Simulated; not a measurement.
Run report: SiC, single-point calculation (part 2 of 2)

SiC (slab, 24 atoms in the cell); DFT PBE, scalar-relativistic, plane waves, PAW, no spin polarisation; cutoff 420 eV, 3×3×1 k-mesh, Gaussian smearing of 0.05 eV. The structure derives from an entry of the Crystallography Open Database. It belongs to a series of runs on one base structure; here: the slab at its places in the relaxed adsorbed structure.

Geometry of the input (Å; fractional positions):
```
6.1939  0.0000  0.0000
-3.0969  5.3640  0.0000
0.0000  0.0000  23.6894
C  0.5000  0.0000  0.3377
C  0.5000  0.5000  0.3377
C  0.0000  0.0000  0.3377
C  -0.0000  0.5000  0.3377
Si 0.1667  0.8333  0.3644
Si 0.1667  0.3333  0.3644
Si 0.6667  0.8333  0.3644
Si 0.6667  0.3333  0.3644
C  0.6667  0.8333  0.4444
C  0.6667  0.3333  0.4444
C  0.1667  0.8333  0.4444
C  0.1667  0.3333  0.4444
Si 0.3320  0.6659  0.4682
Si 0.3346  0.1672  0.4702
Si 0.8344  0.6677  0.4691
Si 0.8344  0.1670  0.4689
C  0.8333  0.6691  0.5528
C  0.8326  0.1659  0.5524
C  0.3308  0.6653  0.5476
C  0.3478  0.1737  0.5611
Si 0.5024  0.5189  0.5808
Si 0.5016  -0.0168  0.5798
Si 0.0004  0.5009  0.5731
Si 0.0066  0.0044  0.5658
```

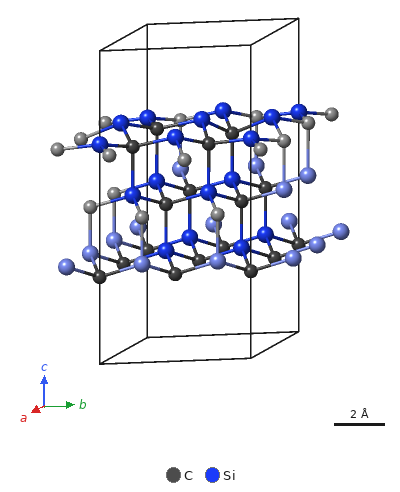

Fig. 1: The structure (ball-and-stick view of the cell of the calculation, with the vacuum cut short, seen slightly off an axis; neighbours outside the cell are drawn fainter).

**Output, continued**
```
--- Forces (eV/Å), atoms counted from 1 ---
  atom   1  C      0.05026915     0.12919552     2.33716115
  atom   2  C      0.12931323    -0.02813374     2.34164463
  atom   3  C     -0.08990030    -0.04736187     2.21044886
  atom   4  C     -0.04859658    -0.03610759     2.31028273
  atom   5  Si     0.03943296    -0.02798039    -3.31545995
  atom   6  Si    -0.00464930     0.04721377    -3.31555488
  atom   7  Si    -0.01803827    -0.00733760    -3.36286807
  atom   8  Si    -0.00382383    -0.00368071    -3.15069329
  atom   9  C     -0.10140032    -0.06376466     0.76498990
  atom  10  C     -0.05362983     0.00313615     1.25606336
  atom  11  C      0.03852417     0.28667149     0.88083713
  atom  12  C      0.28276932    -0.12261713     0.88310474
  atom  13  Si     0.08074893     0.06316811    -0.26073024
  atom  14  Si    -0.03849991    -0.01513103     0.23145538
  atom  15  Si    -0.11101790    -0.14526526    -0.00048286
  atom  16  Si    -0.17767861    -0.02925395    -0.01664261
  atom  17  C      0.01698821    -0.00459787     0.14237859
  atom  18  C      0.09104887    -0.00774056     0.22365454
  atom  19  C     -0.28215765    -0.23261503     0.49243654
  atom  20  C     -0.33072658    -0.11086854    -0.55819677
  atom  21  Si     0.26707312    -0.41959858     0.09343555
  atom  22  Si    -0.20543174     0.52305754     0.13655237
  atom  23  Si     0.21571759     0.11427408    -0.14168656
  atom  24  Si     0.25366449     0.13533638    -0.18210433
  max |Σ_I F_I| component: 2.59e-5 eV/Å
--- Band table (eV; the first three rows and the last of 5) ---
  k-point 0: bands = ["-16.6299", "-15.2557", "-13.5621", "-13.5280", "-13.2568", "-13.1257", "-12.7921", "-12.7592", "-12.7218", "-10.7468", "-10.7242", "-10.7026", "-10.0347", "-9.8432", "-9.6982", "-9.0231", "-8.9526", "-8.9414", "-8.5575", "-7.6722", "-7.6704", "-7.6584", "-5.4113", "-5.3148", "-5.2002", "-5.0015", "-4.8178", "-4.7304", "-4.6808", "-4.3068", "-4.2940", "-4.1950", "-3.8280", "-3.7883", "-3.7765", "-2.9498", "-2.9324", "-2.3067", "-2.2951", "-1.9443", "-1.9353", "-1.9322", "-1.5178", "-0.8471", "-0.6921", "-0.6224", "-0.5279", "-0.5114", "-0.4462", "-0.4254", "-0.4181", "0.1490", "1.0453", "1.1172", "1.2119", "2.3719", "2.5271", "2.5460", "3.2396", "3.4660", "3.5527", "3.5730", "3.7491", "4.3825", "4.6938", "4.7904", "4.8977", "4.9686", "5.4765", "5.4959", "5.5595", "5.6003"]
  k-point 1: bands = ["-16.1685", "-14.8750", "-14.7893", "-13.7715", "-13.6577", "-13.5321", "-12.7485", "-12.7182", "-12.6726", "-11.4832", "-10.6668", "-10.6355", "-9.2948", "-9.2034", "-8.6377", "-8.5735", "-8.4523", "-8.1550", "-7.6984", "-7.0219", "-7.0012", "-6.4332", "-6.1974", "-6.1513", "-5.5161", "-5.3498", "-5.3219", "-5.2589", "-5.1882", "-4.9867", "-4.5799", "-4.4053", "-4.1139", "-3.9771", "-3.9459", "-3.8462", "-3.5577", "-3.4624", "-3.0783", "-3.0567", "-2.7359", "-2.2248", "-1.6249", "-1.1070", "-0.8809", "-0.8560", "-0.6729", "-0.5910", "-0.3509", "-0.2078", "-0.0986", "0.4892", "1.5489", "2.3664", "2.5060", "2.9940", "3.2549", "3.6386", "3.7769", "4.0255", "4.0832", "4.2801", "4.4131", "4.5109", "4.7034", "5.0513", "5.2384", "5.3604", "5.4784", "5.7204", "5.7835", "5.9017"]
  k-point 2: bands = ["-16.1735", "-14.8944", "-14.7476", "-13.7738", "-13.6639", "-13.5457", "-12.7593", "-12.7154", "-12.6622", "-11.4838", "-10.6520", "-10.6481", "-9.3905", "-9.0913", "-8.6545", "-8.5306", "-8.4941", "-8.1705", "-7.6850", "-7.0169", "-7.0150", "-6.4464", "-6.1553", "-6.1295", "-5.5222", "-5.3568", "-5.3077", "-5.2770", "-5.0874", "-5.0498", "-4.6001", "-4.4852", "-4.1344", "-3.9945", "-3.9103", "-3.8258", "-3.6300", "-3.3863", "-3.0661", "-3.0606", "-2.7298", "-2.2254", "-1.6236", "-1.0997", "-0.8804", "-0.8538", "-0.6265", "-0.5846", "-0.3116", "-0.2189", "-0.1428", "0.4658", "1.5130", "2.2139", "2.6068", "2.9827", "3.2871", "3.5701", "3.8562", "3.9296", "4.1007", "4.3366", "4.4740", "4.5511", "4.6911", "5.0503", "5.1008", "5.3634", "5.5589", "5.7240", "5.8471", "5.8918"]
  k-point 4: bands = ["-16.1686", "-14.8704", "-14.7931", "-13.7773", "-13.6536", "-13.5329", "-12.7459", "-12.7182", "-12.6731", "-11.4832", "-10.6677", "-10.6343", "-9.2938", "-9.2038", "-8.6369", "-8.5722", "-8.4623", "-8.1470", "-7.6995", "-7.0227", "-7.0025", "-6.4307", "-6.1949", "-6.1516", "-5.5174", "-5.3545", "-5.3242", "-5.2570", "-5.1851", "-4.9891", "-4.5800", "-4.4051", "-4.1122", "-3.9755", "-3.9445", "-3.8466", "-3.5438", "-3.4742", "-3.0784", "-3.0557", "-2.7385", "-2.2249", "-1.6250", "-1.1073", "-0.8808", "-0.8565", "-0.6728", "-0.5953", "-0.3527", "-0.2091", "-0.0983", "0.4902", "1.5593", "2.3646", "2.5005", "2.9978", "3.2566", "3.6389", "3.7802", "4.0244", "4.0805", "4.2804", "4.4095", "4.5027", "4.7046", "5.0521", "5.2486", "5.3595", "5.4719", "5.7161", "5.7865", "5.9104"]
```

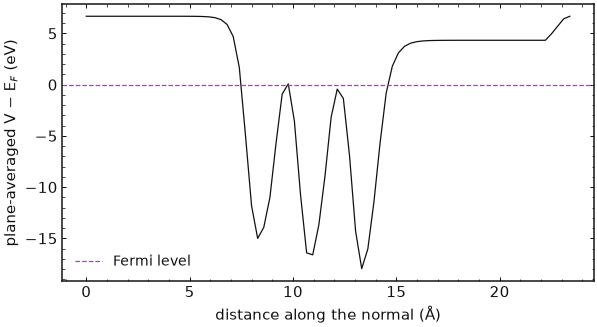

Fig. 2: Plane average of the electrostatic potential energy of an electron across the cell, from the Fermi level. The vacuum level lies 4.34 eV above the Fermi level on the upper side and 6.68 eV on the lower.

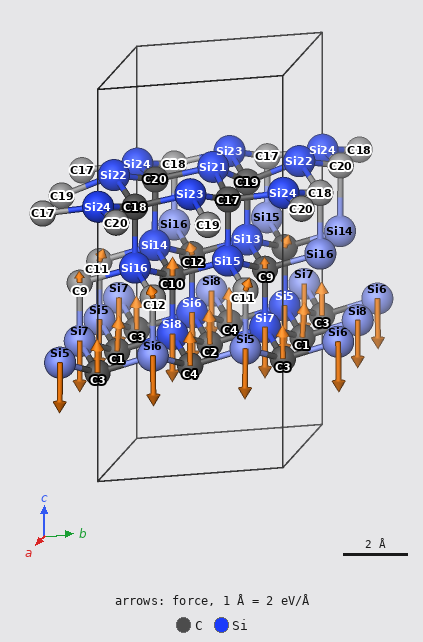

Fig. 3: Forces on the atoms as orange arrows (ball-and-stick view of the cell of the calculation, with the vacuum cut short, seen slightly off an axis; neighbours outside the cell are drawn fainter; atoms are numbered from 1 in the order of the input); the smallest are left out. The largest act on Si7 (3.36 eV/Å); Si5, Si6 (3.32 eV/Å); Si8 (3.15 eV/Å); C2 (2.35 eV/Å), among others. The geometry is not a stationary point of this energy.

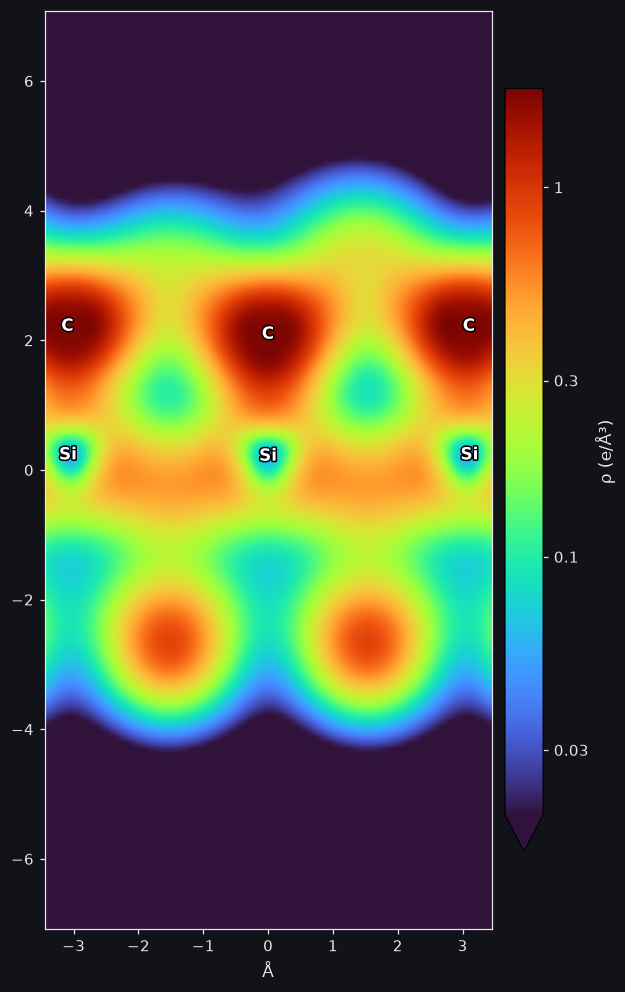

Fig. 4: Valence electron density on the (010) plane of the calculation cell, a cut from vacuum to vacuum. Atoms in the plane: Si and C. Si–C (1.88 Å): ρ at the midpoint is about 0.86 e/Å³. Si–C (1.98 Å): ρ is about 0.7 e/Å³ halfway. The density dies away to nearly zero in the vacuum. The fields are those of the smooth PAW valence density.

**Key numbers**

```tsv
quantity	value
outcome	converged
electrons treated	96
free energy	−10629.8807 eV
vacuum level above the Fermi level, top face	4.34 eV
vacuum level above the Fermi level, bottom face	6.68 eV
Fermi energy	−0.474 eV
gap on the k-point mesh	0.07 eV
work function (upper face)	4.34 eV
largest force (length of the vector)	3.363 eV/Å
wall time	15 s (CPU time 30 s)
peak memory	1.1 GiB
```

Hardware: 2 threads of Intel Xeon Platinum 8375C (Ice Lake). The host was shared, and the program was a development build.
